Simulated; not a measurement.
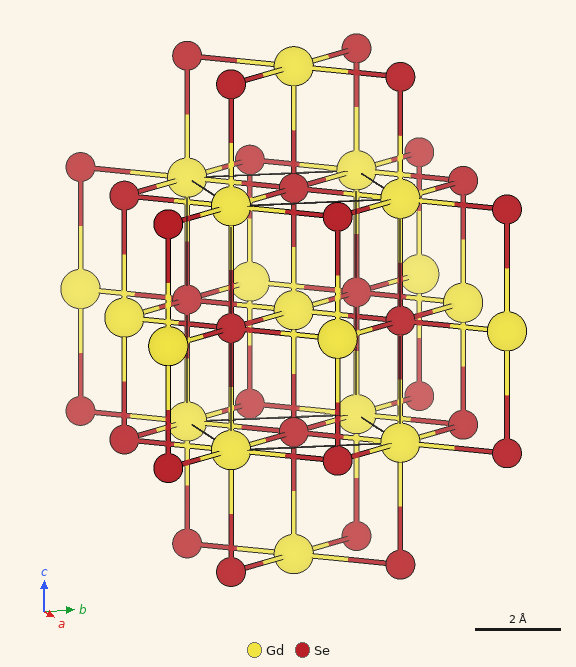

The figure gives a ball-and-stick picture of the atoms, viewed slightly off an axis. The outline marks the cell (the run's own, in a reduced setting). The bonded neighbours beyond the faces are included.

```
CELL_PARAMETERS angstrom
2.91151 2.91151 0.00000
2.91151 -2.91151 0.00000
0.00000 0.00000 -5.82301
ATOMIC_POSITIONS crystal
Gd 0.00000 0.00000 0.00000
Gd 0.50000 0.50000 0.50000
Se 0.50000 0.50000 0.00000
Se 0.00000 0.00000 0.50000
```

Level of theory and settings: unnamed code, DFT, PAW plane waves, PBE, a cutoff energy of 420 eV, k-points about 0.31 Å⁻¹ apart, Fermi-Dirac smearing of 0.029 eV, collinear spins. The state is antiferromagnetic.

Question: Give the Bader charge of each element.

Answer: Gd +1.47 e; Se -1.47 e.

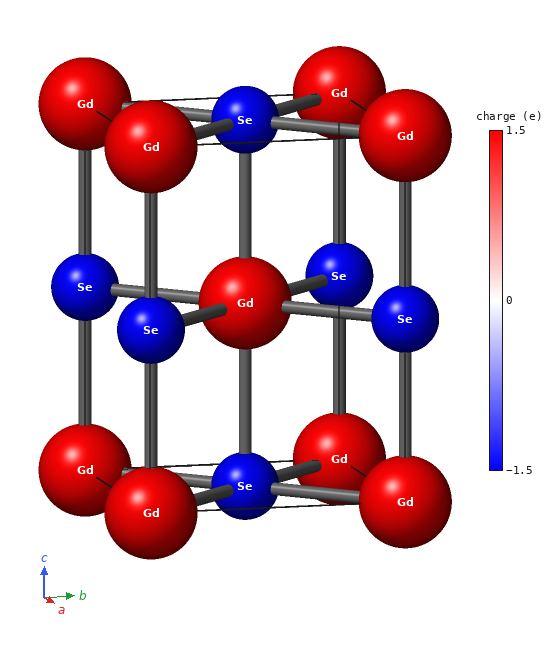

The atoms coloured by those charges.

Note that this is a structure as deposited in the Crystallography Open Database, scaled to 102.7 % of the listed volume, and that it hasn't been relaxed. The program was used for an electronic-structure calculation on it.

The run behind this (4 atoms in its input) took 86 s on one thread (processor not recorded). The program was a development build.
